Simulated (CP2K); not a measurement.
# SnS: 6 runs along one coordinate

System: SnS (Fm-3m, 2 atoms in the cell).
Method: Kohn-Sham DFT of a periodic cell, PBEsol, GTH-PBE with UZH-TZVP basis, no spin polarisation (CP2K 2026.2).

The 6 runs differ only in the geometry, by an even scaling of the cell at fixed fractional positions. The structure derives from an entry of the Crystallography Open Database.

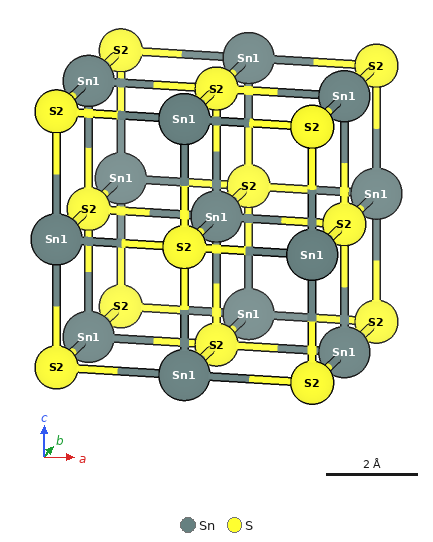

Figure 1. The structure of run 4 (ball-and-stick view of the cell 4 times as large as that of the calculation, set on its symmetry axes, seen slightly off an axis; atoms are numbered from 1 in the order of the input).

### Input of run 4
```
&GLOBAL
  PROJECT sns_eos
  RUN_TYPE ENERGY_FORCE
  PRINT_LEVEL LOW
&END GLOBAL
&FORCE_EVAL
  METHOD QS
  STRESS_TENSOR ANALYTICAL
  &DFT
    BASIS_SET_FILE_NAME BASIS_MOLOPT_UZH
    POTENTIAL_FILE_NAME POTENTIAL_UZH
    WFN_RESTART_FILE_NAME previous-RESTART.kp
    &MGRID
      CUTOFF 450
      REL_CUTOFF 60
      NGRIDS 5
    &END MGRID
    &QS
      METHOD GPW
      EPS_DEFAULT 1.0E-10
    &END QS
    &KPOINTS
      SCHEME MONKHORST-PACK 8 8 8
      GAMMA_CENTERED T
      SYMMETRY T
      SYMMETRY_BACKEND SPGLIB
    &END KPOINTS
    &SCF
      SCF_GUESS RESTART
      EPS_SCF 1.0E-6
      MAX_SCF 100
      ADDED_MOS 10
      CHOLESKY OFF
      EPS_EIGVAL 1.0E-7
      &DIAGONALIZATION ON
        ALGORITHM STANDARD
      &END DIAGONALIZATION
      &MIXING ON
        METHOD BROYDEN_MIXING
        ALPHA 0.4
        BETA 1.5
        NBUFFER 8
      &END MIXING
      &SMEAR ON
        METHOD FERMI_DIRAC
        ELECTRONIC_TEMPERATURE [K] 580.226
      &END SMEAR
    &END SCF
    &XC
      &XC_FUNCTIONAL
        &GGA_X_PBE_SOL
        &END GGA_X_PBE_SOL
        &GGA_C_PBE_SOL
        &END GGA_C_PBE_SOL
      &END XC_FUNCTIONAL
    &END XC
    &PRINT
      &KPOINTS ON
      &END KPOINTS
      &MULLIKEN ON
      &END MULLIKEN
      &MO ON
        ENERGIES T
        OCCUPATION_NUMBERS T
        &EACH
          QS_SCF 0
        &END EACH
        ADD_LAST NUMERIC
      &END MO
    &END PRINT
  &END DFT
  &SUBSYS
    &CELL
      A 4.1283805154 0.0000000000 0.0000000000
      B 2.0641902576 3.5752824027 0.0000000000
      C 2.0641902576 1.1917608009 3.3708085756
      PERIODIC XYZ
    &END CELL
    &COORD
      SCALED
      Sn  0.5000000000 0.5000000000 0.5000000000
      S   0.0000000000 0.0000000000 0.0000000000
    &END COORD
    &KIND Sn
      BASIS_SET TZVP-MOLOPT-PBE-GTH-q4
      POTENTIAL GTH-PBE-q4
    &END KIND
    &KIND S
      BASIS_SET TZVP-MOLOPT-PBE-GTH-q6
      POTENTIAL GTH-PBE-q6
    &END KIND
    &PRINT
      &ATOMIC_COORDINATES ON
      &END ATOMIC_COORDINATES
      &CELL ON
      &END CELL
    &END PRINT
  &END SUBSYS
  &PRINT
    &FORCES ON
    &END FORCES
    &STRESS_TENSOR ON
    &END STRESS_TENSOR
  &END PRINT
&END FORCE_EVAL
```

Command:
```bash
OMP_NUM_THREADS=1 cp2k.psmp -i sns_eos.inp -o sns_eos.out
```

Run 3 differs from it as follows:
```diff
-      A 4.1283805154 0.0000000000 0.0000000000
-      B 2.0641902576 3.5752824027 0.0000000000
-      C 2.0641902576 1.1917608009 3.3708085756
+      A 4.0736935396 0.0000000000 0.0000000000
+      B 2.0368467697 3.5279220925 0.0000000000
+      C 2.0368467697 1.1759740308 3.3261568468
```

### Results, with one run withheld

```csv
run,volume per atom (Å³),"free energy per atom, from the lowest run given (meV)",pressure (GPa),gap on the mesh (eV)
1,22.926,23.17,4.78,0.74
2,23.413,11.03,3.22,0.71
3,23.901,?,?,?
4,24.877,0.00,−0.61,0.63
5,25.365,3.48,−1.65,0.54
6,25.852,9.97,−2.59,0.46
```

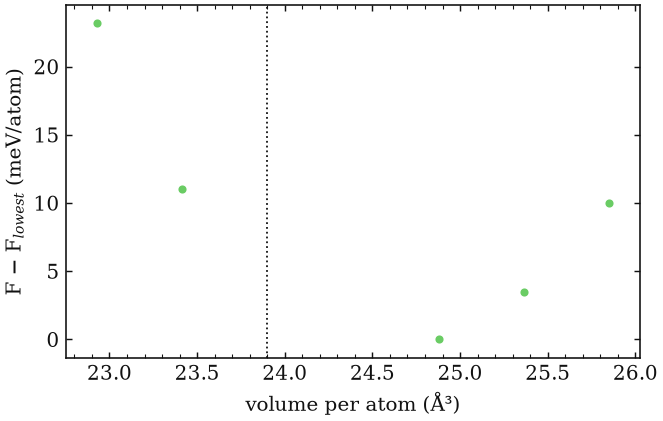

Figure 2. Free energy per atom of the runs given; the dotted line marks run 3.

Estimate the energy of run 3 from the others.

A cubic polynomial in V^(−2/3) (the Birch–Murnaghan form), fitted to the 5 runs given, misses them by under 0.01 meV per atom. With x = V^(−2/3) − 0.11873 Å⁻², it reads F = −0.31003 + 777.03 x + 7.2244e+05 x² + 3.6418e+05 x³ (meV per atom). At run 3 it gives 3.39 meV per atom, and the run itself gives 3.40. The slope of the fit gives a pressure −dF/dV of 1.81 GPa there, and the run prints 1.81 GPa. The fit has its minimum at 24.610 Å³ per atom, where V d²F/dV² gives 58.4 GPa: the bulk modulus at this level, since symmetry fixes the shape and the positions. The gap on the mesh goes, without turning, from 0.74 eV in run 1 to 0.46 eV in run 6; run 3 has 0.69 eV. These are gaps of this functional on this mesh, which can miss the band edges; they aren't the measured gap.

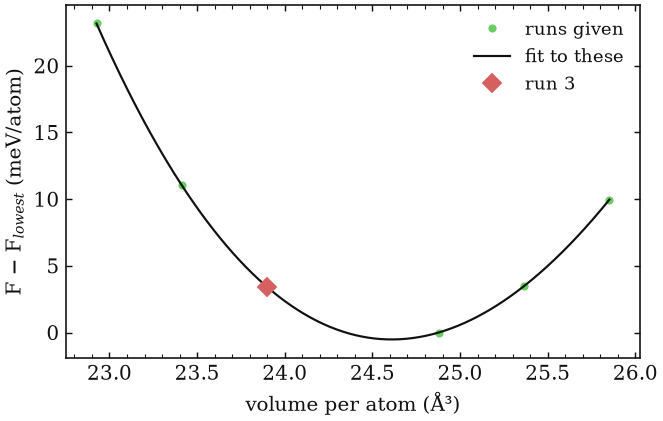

Figure 3. The fit and the withheld run.

### Some lines of the output (run 3)
```
[...]
 CELL| Volume [angstrom^3]:                                            47.802440
 CELL_REF| Volume [angstrom^3]:                                        47.802440
                        Smear method:                                FERMI_DIRAC
  Step     Update method      Time    Convergence         Total energy    Change
  Fermi energy:                                                 0.20055788584695
  Total energy:                                               -13.70343178522212
  Total energy (extrapolated to T->0):                        -13.70343115393980
 MO| E(Fermi):            0.200558 a.u.          5.457458 eV
 MO| Band gap:            0.200137 a.u.          5.446017 eV
 MO| Band gap:            0.290326 a.u.          7.900162 eV
 MO| Band gap:            0.267061 a.u.          7.267087 eV
 MO| Band gap:            0.218694 a.u.          5.950974 eV
 MO| Band gap:            0.205627 a.u.          5.595406 eV
 MO| Band gap:            0.143939 a.u.          3.916784 eV
```

Timing: 6 timed runs behind this (PBEsol single point; inputs of 2 atoms) needed 13 to 18 s of wall time each (median 16 s), on one thread of Arm Neoverse V1. The hosts were shared, so the times are rough.
